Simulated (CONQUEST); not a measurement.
**Density-of-states run of InPd**

The run: density-of-states run of InPd (Pm-3m, 2 atoms in the cell). Method and program: Kohn-Sham DFT of a periodic cell, PBE with D2, PseudoDojo NC PBE, no spin polarisation (CONQUEST 1.3).

The structure derives from a Materials Project entry.

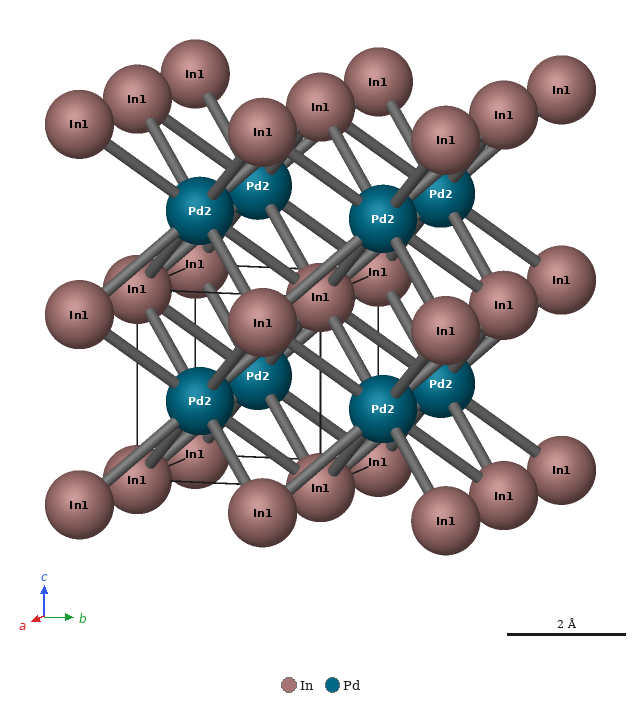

**Figure 1.** The structure (ball-and-stick view of the cell of the calculation, repeated 2 × 2 × 2, seen slightly off an axis; atoms are numbered from 1 in the order of the input).

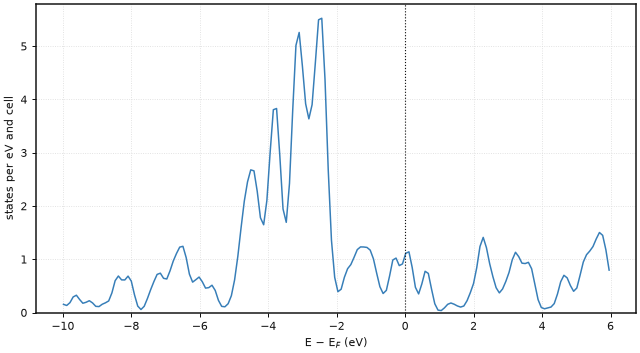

**Figure 2.** Density of states from the levels on the mesh of the run, whose fine structure reflects that mesh, with energies from the Fermi level of the run. At the top of the window the curve may fall because the computed bands end.

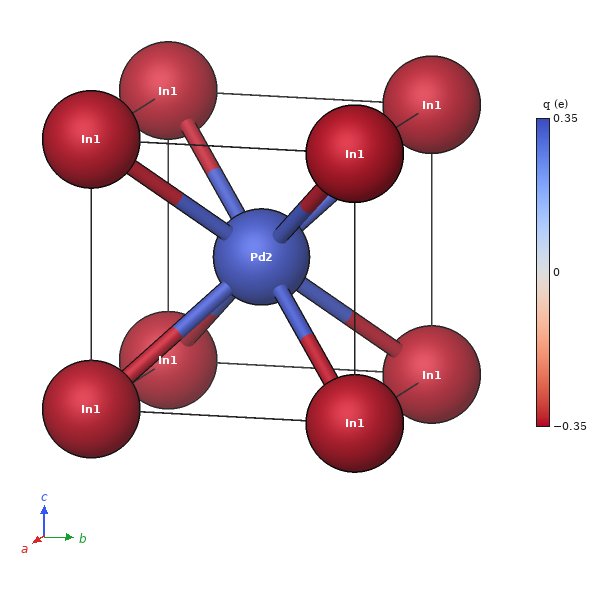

**Figure 3.** Mulliken charges, as the colour of each atom (ball-and-stick view of the cell of the calculation, seen slightly off an axis; atoms are numbered from 1 in the order of the input). By element: In −0.33 and Pd +0.33 e.

The input that produced these results follows, with the program's output.

### Input file
```
IO.Title InPd
IO.Coordinates coords.dat
IO.FractionalAtomicCoords T
IO.Iprint 2
IO.Iprint_init 1
General.NumberOfSpecies 2
General.PseudopotentialType hamann
General.DFT_D2 T
AtomMove.TypeOfRun static
AtomMove.FullStress T
Grid.GridCutoff 120
DM.SolutionMethod diagon
Diag.MPMesh T
Diag.GammaCentred T
Diag.MPMeshX 6
Diag.MPMeshY 6
Diag.MPMeshZ 6
Diag.kT 0.00183747
minE.SCTolerance 1e-6
SC.MaxIters 100
IO.AtomChargeOutput T
IO.writeDOS T
IO.write_proj_DOS T
IO.DumpChargeDensity T
IO.DumpTotPot T
%block ChemicalSpeciesLabel
1 114.820 In
2 106.420 Pd
%endblock
```

Launched with:
```bash
Conquest, then PostProcessCQ with the Process lines added to Conquest_input
```

### Log
```
Simulation cell dimensions:     6.1830 a0 x     6.1830 a0 x     6.1830 a0

      Atomic coordinates (a0)
         Atom         X         Y         Z  Species
            1    0.0000    0.0000    0.0000        1
            2    3.0915    3.0915    3.0915        2

WARNING: matrix size is a prime number      19

WARNING: prime: set block_size_c = block_size_r = 1

         Monkhorst-Pack mesh:   6 x   6 x   6 gamma-centred
        This calculation includes non-local pseudopotentials,
         with a maximum core radius of      8.41238623

    Job title: InPd
    Job to be run: static calculation

    Ground state search:
      Support functions represented with PAO basis
      1:1 PAO to SF mapping
      Non-spin-polarised electrons
      Solving for the K matrix using diagonalisation
      Using Fermi-Dirac smearing

    Integration grid size:     32 x   32 x   32

    Integration grid spacing:  0.193 a0 x 0.193 a0 x 0.193 a0

    Number of species:  2
    --------------------------------------------------------
    |   #  mass (au)  Charge (e)  SF Rad (a0)  NSF  Label  |
    --------------------------------------------------------
    |   1    114.820      13.000        8.695    9  In     |
    |   2    106.420      18.000        7.729   10  Pd     |
    --------------------------------------------------------
          SCF tolerance:                 0.00000100
          SCF iterations:               100

    The functional used will be GGA PBE96

           radial cut-off to be used is taken to be max PAO cut-off radius for this species:    8.412386

           greatest ang. mom. for making density from PAOs:  2

           radial cut-off to be used is taken to be max PAO cut-off radius for this species:    7.492897

           greatest ang. mom. for making density from PAOs:  2
    Minimum blocs/proc is      512. Maximum blocs/proc is      512
    set_atom_dens: In set_atomic_density, electrons :      31.000000000000
 matrix_size & matrix_size_padH =           19          19

    Screened ion int: energy:    -160.681897269739 Ha

    new_SC_potl: Starting.  Tolerance:  0.10000E-05

    PulayMixSC: Starting Pulay mixing, A_up =  0.500 A_dn =  0.500
    PulayMixSC: Spin non-polarised calculation.
          Harris-Foulkes Energy            :      -201.976427859584931 Ha
          GroundState Energy (E-(1/2)TS)   :      -201.976613937939561 Ha
          Free Energy (E-TS)               :      -201.976800016294163 Ha
          DFT Total Energy                 :      -201.971877506868850 Ha
          Total number of electrons        :        30.999999999998696
    PulayMixSC: Pulay iteration     1 residual:              0.11778E-02
          Harris-Foulkes Energy            :      -201.974882662828264 Ha
          GroundState Energy (E-(1/2)TS)   :      -201.975070652875758 Ha
          Free Energy (E-TS)               :      -201.975258642923222 Ha
          DFT Total Energy                 :      -201.973976311354733 Ha
          Total number of electrons        :        31.000010178377032
    PulayMixSC: Pulay iteration     2 residual:              0.65015E-03
          Harris-Foulkes Energy            :      -201.974565578472948 Ha
          GroundState Energy (E-(1/2)TS)   :      -201.974747490027426 Ha
          Free Energy (E-TS)               :      -201.974929401581875 Ha
          DFT Total Energy                 :      -201.974477403595955 Ha
          Total number of electrons        :        31.000013754586824
    PulayMixSC: Pulay iteration     3 residual:              0.27634E-03
          Harris-Foulkes Energy            :      -201.974530253779506 Ha
          GroundState Energy (E-(1/2)TS)   :      -201.974706289925621 Ha
          Free Energy (E-TS)               :      -201.974882326071736 Ha
          DFT Total Energy                 :      -201.974529890410594 Ha
          Total number of electrons        :        31.000020475351050
    PulayMixSC: Pulay iteration     4 residual:              0.13086E-04
          Harris-Foulkes Energy            :      -201.974529120041012 Ha
          GroundState Energy (E-(1/2)TS)   :      -201.974705571752253 Ha
          Free Energy (E-TS)               :      -201.974882023463522 Ha
          DFT Total Energy                 :      -201.974529117847823 Ha
          Total number of electrons        :        31.000020535885071
    PulayMixSC: Pulay iteration     5 residual:              0.10924E-05
          Harris-Foulkes Energy            :      -201.974529169084349 Ha
          GroundState Energy (E-(1/2)TS)   :      -201.974705659100181 Ha
          Free Energy (E-TS)               :      -201.974882149116013 Ha
          DFT Total Energy                 :      -201.974529169059508 Ha
          Total number of electrons        :        31.000020361005479
    PulayMixSC: Pulay iteration     6 residual:              0.10029E-06
    PulayMixSC: Reached SCF tolerance of  0.10029E-06 after      6 iterations
      | Number of electrons      =        31.000020
      |* band energy as 2Tr[K.H] =       -29.240323561373273 Ha
      |  screened ion-ion energy =      -160.681897269739267 Ha
      |  Ha correction           =         0.058015850730498 Ha
      |  XC correction           =       -12.056527008121813 Ha
      | GS Energy as E-(1/2)TS   =      -201.974705659100181 Ha
      | Free Energy as E-TS      =      -201.974882149116013 Ha
      |* Harris-Foulkes energy   =      -201.974529169084349 Ha
      |* DFT total energy        =      -201.974529169059508 Ha
      |  estimated accuracy      =        -0.000000000024841 Ha
    get_E_and_F: Change in energy during last step of electronic optimisation: -0.49043E-07

    BIBLIOGRAPHY: Please consider citing the following references in the conquest.bib file

    CONQUEST:         Bowler2002pt, Miyazaki2004, Nakata2020
    Basis:            Bowler2019
    DM:               Bowler:2006xr
    Pseudopotentials: Hamann2013, Bowler2019
    XC functional:    Perdew1996

    Warnings written to file Conquest_warnings; please check
```

### File coords.dat
```
    6.1829661455     0.0000000000     0.0000000000
    0.0000000000     6.1829661455     0.0000000000
    0.0000000000     0.0000000000     6.1829661455
2
  0.0000000000   0.0000000000   0.0000000000 1 T T T
  0.5000000000   0.5000000000   0.5000000000 2 T T T
```

### File PostProcessCQ.log
```
CONQUEST charge density conversion and STM image simulation

D. R. Bowler (UCL) and A. Nakata (NIMS)

  Creating projected density of states (pDOS); also generating DOS

  Calculating density of states (DOS)
    Reading k-points from eigenvalues file, not setting from input file
    Fermi level:     -0.15823 Ha   (=    -4.306 eV)
  Reading bands between   -0.100E+13Ha and    0.100E+13Ha
  Bands     1 to    19 were written out by CONQUEST
  DOS lower limit set by user:     -0.75820 Ha
  DOS upper limit set by user:      0.24180 Ha
  Sigma set by user:     0.005000 Ha
  Dividing DOS into   301 bins of width     0.003467 Ha
 iDOS_low is    3.9999999992000128
  DOS between      -0.778 Ha and Ef integrates to       23.000 electrons
  DOS between      -0.778 Ha and       0.262 Ha integrates to       29.222 electrons

  Calculating projected density of states (DOS)
    Resolving in l
    Producing pDOS for all atoms in cell
  Opening block file: hilbert_make_blk.dat
  Original run on        1 processors
  Results of integrating pDOS between      -0.778 and       0.262 Ha (electrons per atom).
       Atom       Total        l=0        l=1        l=2
          1      13.321      1.289      2.060      9.973
          2       9.679      0.463      0.010      9.206
  Integrated pDOS:      23.000 electrons
```

### Results in brief

```csv
quantity,value
outcome,converged
space group (tolerance 0.01 Å),Pm-3m (221)
electrons treated,31
free energy,−5496.0165 eV
Fermi energy of the self-consistent step,−4.306 eV
gap on the k-point mesh,none (metallic)
hardware,"1 thread of Intel Xeon (Granite Rapids), 16 GiB of memory available, shared host"
wall time,13 s
peak memory,0.22 GiB
```

Further notes kept with the run: readDiagInfo: matrix size is a prime number 19; readDiagInfo: prime: set block_size_c = block_size_r = 1. Points of doubt noted for this run: small atomic basis.
